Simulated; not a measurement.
Si₆C₅: several calculations on one system

### Relaxation

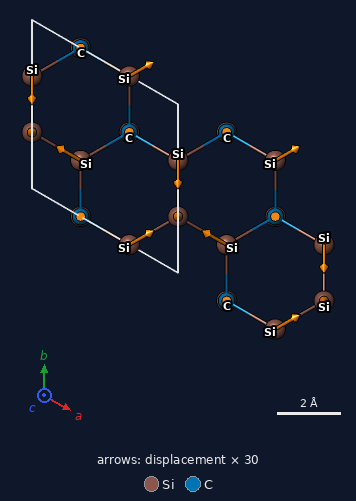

This is a relaxation of a defect cell of composition Si6C5. The starting structure is drawn; orange arrows show the displacements, 30 times their true length.

A ball-and-stick model of the cell of the calculation, reduced to other axes, repeated 2 × 1 × 1 with one cell outlined, seen along the c axis. Lengths and directions refer to the drawn axes.

Case: C vacancy (site b), charge +0, atoms relaxed at the host's cell.

These are results of DFT PBE, scalar-relativistic, plane waves, PAW, not measurements. Set-up: plane-wave cutoff 420 eV; k-point mesh 2 × 2 × 2; occupations gaussian; smearing width 0.01 eV; no spin polarisation; atoms relaxed in a fixed cell; force threshold 0.025 eV/Å; at most 45 steps.

Atoms of which element are displaced furthest, and by how much?

Answer. Silicon: up to 0.038 Å, against 0.018 Å for carbon.

What happened in the run?

Answer. Over 3 geometry steps the energy falls by 58.6 meV per cell of the calculation. The largest force component goes from 0.58 to 0.0078 eV/Å. The largest moves, 0.038 Å, are those of Si atoms. Largest moves by element: Si 0.038 Å, C 0.018 Å. The cell doesn't change. Some distances before and after: C–Si 1.893 → 1.921 Å, C–Si 1.907 → 1.881 Å, C–Si 1.907 → 1.903 Å. Bond angles that change, for instance: C–Si–C 109.5° → 107.2°.

Limits of the set-up: the k-point mesh may be coarse for a cell with partly filled bands; the periodic images lie only 5.1 Å apart, so the values are limited by the cell's size.

### Relaxation

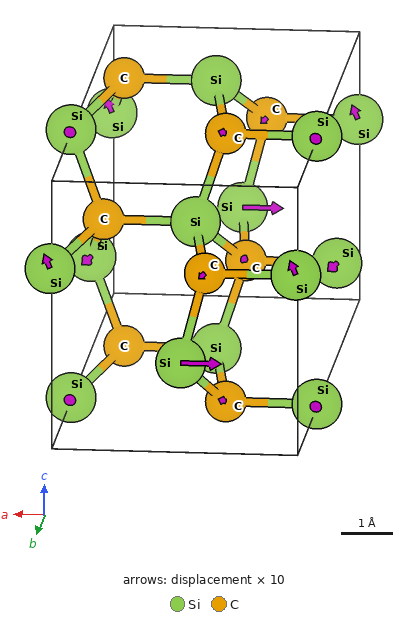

This is a relaxation of a defect cell of composition Si6C5 (cell charge +2). The starting structure is drawn; purple arrows show the displacements, magnified 10 times.

A ball-and-stick model of the cell of the calculation, seen from a free direction.

Case: C vacancy (site b), charge +2, atoms relaxed at the host's cell.

Level of theory: DFT PBE, scalar-relativistic, plane waves, PAW. (plane-wave cutoff 420 eV; k-point mesh 2 × 2 × 2; occupations gaussian; smearing width 0.01 eV; no spin polarisation; atoms relaxed in a fixed cell; force threshold 0.025 eV/Å; at most 45 steps)

### Which element moves most?

Silicon: up to 0.086 Å, against 0.019 Å for carbon.

### What happened in the run?

The atom that moves furthest is a Si atom (0.086 Å along −a). By element the largest moves are Si 0.086 Å, C 0.019 Å. The cell stays as it was. Some distances before and after: C–Si 1.873 → 1.836 Å, C–Si 1.895 → 1.885 Å. Bond angles that change, for instance: C–Si–C 113.2° → 115.4°. The energy falls by 66.3 meV per cell of the calculation in 4 geometry steps. Largest force component: 0.67 eV/Å at the start, 0.0061 eV/Å at the end.

Limits of the set-up: the periodic images lie only 5.1 Å apart, so the values are limited by the cell's size; the cell is charged, on a uniform background, and energies carry no finite-size correction.

### Defect

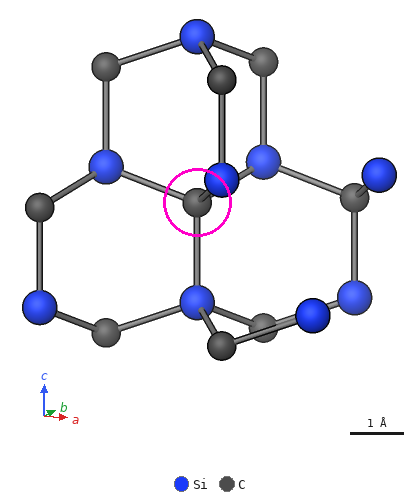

Perfect SiC. Style: ball-and-stick. Shown: the atoms within 3.9 Å of one point, in a slice 4.2 Å thick across the line of sight, slightly off an axis.

Computed with DFT PBE, scalar-relativistic, plane waves, PAW. (plane-wave cutoff 420 eV; k-point mesh 2 × 2 × 2; occupations gaussian; smearing width 0.01 eV; collinear spin) The cell is small and the k-mesh coarse, so the numbers are rough. A uniform background neutralises the charged cell. The axes drawn are those of the host's conventional cell.

A carbon atom is taken out (a vacancy) at the ringed place, in charge state +1. The supercell has 12 sites, and the atoms are relaxed at the host's cell.

> Predict the relaxed surroundings of the defect.

Around the empty C site the host had 4 Si at 1.89 to 1.91 Å; after relaxation the nearest atoms are 4 Si at 1.93 to 2.04 Å. Of the host's atoms, a silicon atom moves furthest from its site, by 0.13 Å.

The relaxed defect, seen from the same direction:

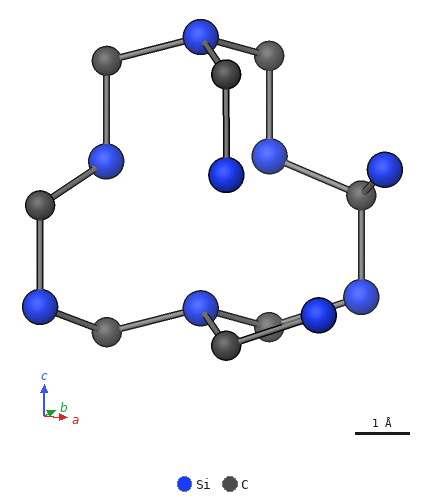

Wall time of the runs, where recorded: PBE single point (12 atoms), 1.2 s; PBE relaxation (3 runs, 11 atoms), 3.1 to 11 s each. They ran on 4 threads of Arm Neoverse N1. Launch command: `dft run input.yaml --threads 4 --pin off --max-ram 8192MiB --backend cpu --events-out ev --progress --plain --runs-dir out`. Each time covers all that its run computed. The machines were shared, so the times are rough. The program was a development build.
